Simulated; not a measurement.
## MoS2: geometry relaxation (part 2 of 2)

MoS2 (slab, 3 atoms in the cell); DFT PBE+D3(BJ), scalar-relativistic, plane waves, PAW, no spin polarisation; cutoff 420 eV, 12×12×1 k-mesh, Gaussian smearing of 0.02 eV. The structure derives from an entry of the Crystallography Open Database.

Geometry of the input (Å; fractional positions):
```
3.1492  0.0000  0.0000
-1.5746  2.7273  0.0000
0.0000  0.0000  32.2630
S  0.3333  0.6667  0.4515
Mo 0.6667  0.3333  0.5000
S  0.3333  0.6667  0.5485
```

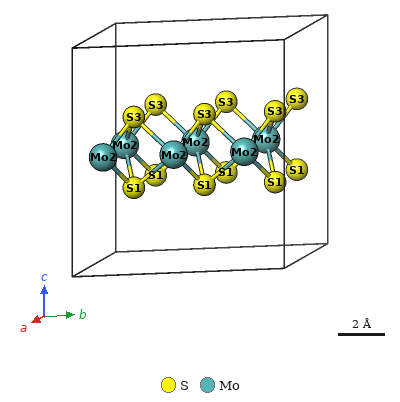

**Figure 1.** The geometry at step 3 of the log (ball-and-stick view of the 2 × 3 repeat of the cell, with the vacuum cut short, seen slightly off an axis; atoms are numbered from 1 in the order of the input).

```
basis re-selected at this cell: Δ(F+E_penalty+E_count) = -1.895e-5 eV, ΔP = -0.000 N/m vs the last step (what re-selecting the basis moved, of the pressure what is left beyond the Pulay correction that the steps carried, after the strain that the cell walked since its last selection, with what the two solves' SCF thresholds leave and, on support functions, any second-order correction that the steps lacked; it is no measure of the basis error at this ecutwfc). This SCF's stress stands 8.33e-3 N/m from its target on what of the cell is left free (relax.cell.stress_2d_tol is 2.00e-2 N/m) and its largest allowed force component is 3.09e-3 eV/Å (relax.f_tol is 5.00e-3 eV/Å): within both
SCF converged after 7 iterations
Free energy (F): -6763.764187 eV
Harris-Foulkes:  -6763.764187 eV  (|F-HF|=2.31e-9)
Internal energy: -6763.764187 eV  (E = F + TS)
E sigma→0 (E₀):  -6763.764187 eV
Fermi energy:    -5.033262 eV
--- Per-component energies (eV) ---
  E_band       = -575.845661
  E_kinetic    = 656.247521
  E_local      = -48887.788591  (includes V_loc(G=0)·N_el)
  E_nonlocal   = 199.139628
  E_hartree    = 24007.474172
  E_xc         = -378.540505
  E_vxc        = -405.025845  (∫ρ·V_xc dr)
  E_paw        = -4401.551124  (= ΣΔE_a)
  E_vpaw       = -153.366721  (= ΣTr[D̂ρ^β])
  E_aug_tail   = 0.000039  (compensation charges beyond the density's cutoff)
  E_ewald      = 22042.211828
  E_disp       = -0.957155  (pairwise vdW)
  E_smearing   = -0.000000  (= −TS)
  E_closure    = -0.000000  (closes the sum)
  Σ components = -6763.764187   (vs F -6763.764187, Δ=0.00e0)
--- Forces (eV/Å), atoms counted from 1 ---
  atom   1  S     -0.00000000     0.00000000    -0.00308532
  atom   2  Mo     0.00000000    -0.00000000     0.00000000
  atom   3  S     -0.00000000     0.00000000     0.00308532
  max |Σ_I F_I| component: 2.78e-17 eV/Å
--- 2D stress c σ (N/m, compression-positive) ---
       -0.008333       0.000000       0.000000
       -0.000000      -0.008333       0.000000
        0.000000       0.000000       0.000000
  P = ½ c Tr σ = -0.0083 N/m
--- Band table (eV; the first three rows and the last of 19) ---
  k-point 0: bands = ["-66.7558", "-40.9127", "-40.6722", "-40.6722", "-20.0903", "-18.7802", "-11.6008", "-8.4959", "-8.4959", "-7.7721", "-7.3705", "-7.3705", "-6.0008", "-3.0818", "-3.0818", "-2.8448", "-2.8448"]
  k-point 1: bands = ["-66.7530", "-40.9072", "-40.7002", "-40.6786", "-19.9840", "-18.7359", "-11.4797", "-8.7309", "-8.3848", "-8.2250", "-7.5392", "-7.0822", "-6.0442", "-3.2205", "-3.1415", "-2.9641", "-2.8990"]
  k-point 2: bands = ["-66.7453", "-40.8921", "-40.7761", "-40.6959", "-19.6815", "-18.6101", "-11.1756", "-9.2694", "-8.8749", "-8.0756", "-7.9356", "-7.0101", "-6.2583", "-3.6119", "-3.2797", "-3.2395", "-2.4831"]
  k-point 18: bands = ["-66.7084", "-40.9779", "-40.9320", "-40.8195", "-17.8531", "-17.8211", "-11.4041", "-10.5693", "-10.0372", "-9.4719", "-8.8375", "-8.1188", "-5.9212", "-4.1454", "-2.8836", "-2.3046", "-0.9179"]
--- Relaxed structure (3 steps of the walk, 3 accepted, 1 SCFs on fresh bases) ---
  F+E_penalty+E_count = -6763.76418730 eV   max|allowed force component| = 3.085e-3 eV/Å   (the final SCF, on the basis selected at the relaxed cell)
  cell:  # Å, volume = 277.9867 Å³
    - [3.154236044223928, 2.891403758996535e-11, 0.0]
    - [-1.5771180221370042, 2.731648543816001, 0.0]
    - [0.0, 0.0, 32.2630185773]
  atoms:
    - { symbol: S, position: [0.3333333333333334, 0.6666666666666667, 0.4514239523078415] }
    - { symbol: Mo, position: [0.6666666666666666, 0.3333333333333333, 0.5000000000000001] }
    - { symbol: S, position: [0.3333333333333334, 0.6666666666666667, 0.5485760476921588] }
```

Trajectory as extended XYZ (Å, eV, eV/Å), 4 frames, from step=1 to step=4
```
3
Lattice="3.1492 0.0000 0.0000 -1.5746 2.7273 0.0000 0.0000 0.0000 32.2630" Properties=species:S:1:pos:R:3:forces:R:3 step=1 energy=-6763.76376
S     0.0000    1.8182   14.5658    0.0000   0.0000  -0.0637
Mo    1.5746    0.9091   16.1315    0.0000   0.0000   0.0000
S     0.0000    1.8182   17.6973    0.0000   0.0000   0.0637
3
Lattice="3.1540 0.0000 0.0000 -1.5770 2.7314 0.0000 0.0000 0.0000 32.2630" Properties=species:S:1:pos:R:3:forces:R:3 step=2 energy=-6763.76417
S     0.0000    1.8209   14.5636    0.0000   0.0000   0.0093
Mo    1.5770    0.9105   16.1315    0.0000   0.0000   0.0000
S     0.0000    1.8209   17.6995    0.0000   0.0000  -0.0093
3
Lattice="3.1542 0.0000 0.0000 -1.5771 2.7316 0.0000 0.0000 0.0000 32.2630" Properties=species:S:1:pos:R:3:forces:R:3 step=3 energy=-6763.76417
S     0.0000    1.8211   14.5643    0.0000   0.0000  -0.0031
Mo    1.5771    0.9105   16.1315    0.0000   0.0000   0.0000
S     0.0000    1.8211   17.6987    0.0000   0.0000   0.0031
3
Lattice="3.1542 0.0000 0.0000 -1.5771 2.7316 0.0000 0.0000 0.0000 32.2630" Properties=species:S:1:pos:R:3:forces:R:3 step=4 energy=-6763.76419
S     0.0000    1.8211   14.5643    0.0000   0.0000  -0.0031
Mo    1.5771    0.9105   16.1315    0.0000   0.0000   0.0000
S     0.0000    1.8211   17.6987    0.0000   0.0000   0.0031
```

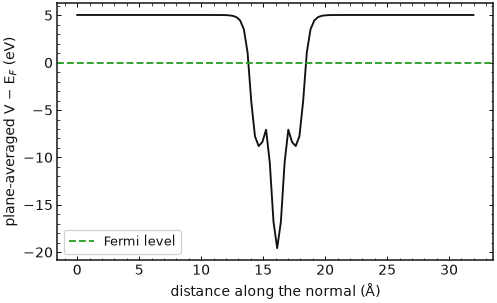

**Figure 2.** Plane average of the electrostatic potential energy of an electron across the cell, from the Fermi level. The vacuum level lies 5.03 eV above the Fermi level.

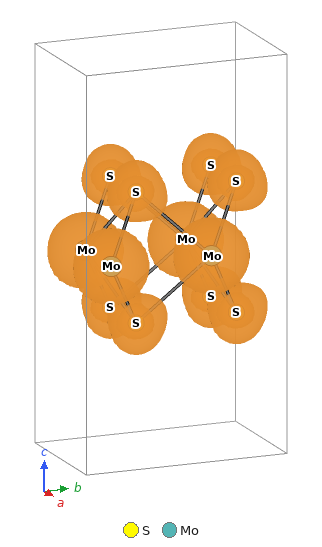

**Figure 3.** Isosurface of the valence charge density (pseudo) at 1 e/Å³ (orange), seen slightly off an axis. Sticks mark near contacts. At this value the density breaks into separate islands; it holds about 45 % of the electrons treated as valence (semicore included). It is pinched off along the Mo–S (2.40 Å) contacts. On the grid the lowest density along these lines, outside the cores, is 0.61 e/Å³ (Mo–S, 2.40 Å). The plotted fields are those of the smooth pseudo-waves, so they aren't physical inside the PAW spheres.

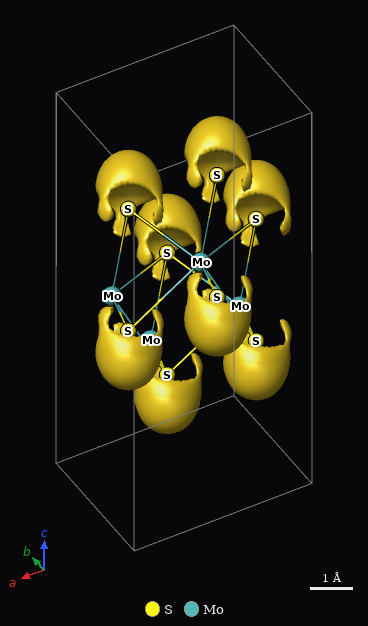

**Figure 4.** Isosurface of the electron localisation function at 0.85 (yellow), seen at an oblique angle. Core shells and regions of very low density are left out. Sticks mark near contacts. Counts are for one cell; the picture repeats the cell along the surface. Along the contacts the grid gives the following. Mo–S (2.40 Å): the ELF is about 0.45 at the midpoint.

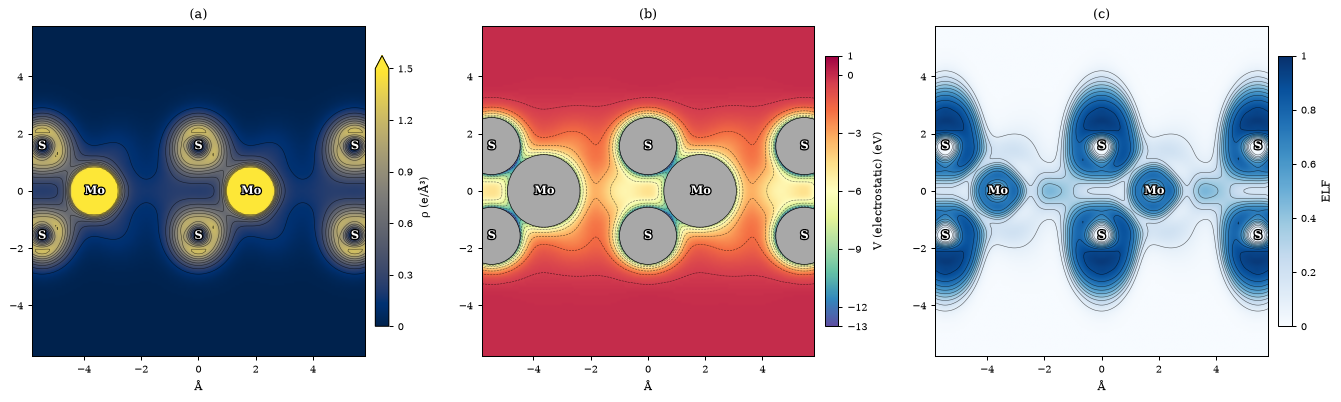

**Figure 5.** (a) valence charge density (pseudo); (b) electrostatic potential (local pseudopotential plus Hartree) felt by an electron; (c) electron localisation function on the (110) plane of the calculation cell, a cut from vacuum to vacuum. Grey discs, where drawn, cover atomic cores. Atoms in the plane: S and Mo. Mo–S (2.40 Å): the density is about 0.61 e/Å³ at the midpoint; the ELF is about 0.45 at the midpoint. The density dies away to nearly zero in the vacuum. The strong features right at Mo lie inside the PAW spheres (semicore, d or f shells) and say nothing about bonding.

Key numbers

| quantity | value |
| --- | --- |
| outcome | converged |
| electrons treated | 26 |
| free energy | −6763.7642 eV |
| vacuum level above the Fermi level, top face | 5.03 eV |
| vacuum level above the Fermi level, bottom face | 5.03 eV |
| Fermi energy | −5.033 eV |
| gap on the k-point mesh | 1.78 eV |
| final volume | 277.99 Å³ |
| vacuum level above the Fermi level (upper face) | 5.03 eV |
| largest force (length of the vector) at the end | 0.003 eV/Å |
| hardware | 1 thread of Intel Xeon @ 2.90GHz (Ice Lake), 192 GiB of memory available, shared host |
| wall time | 42 s |
| peak memory | 0.53 GiB |
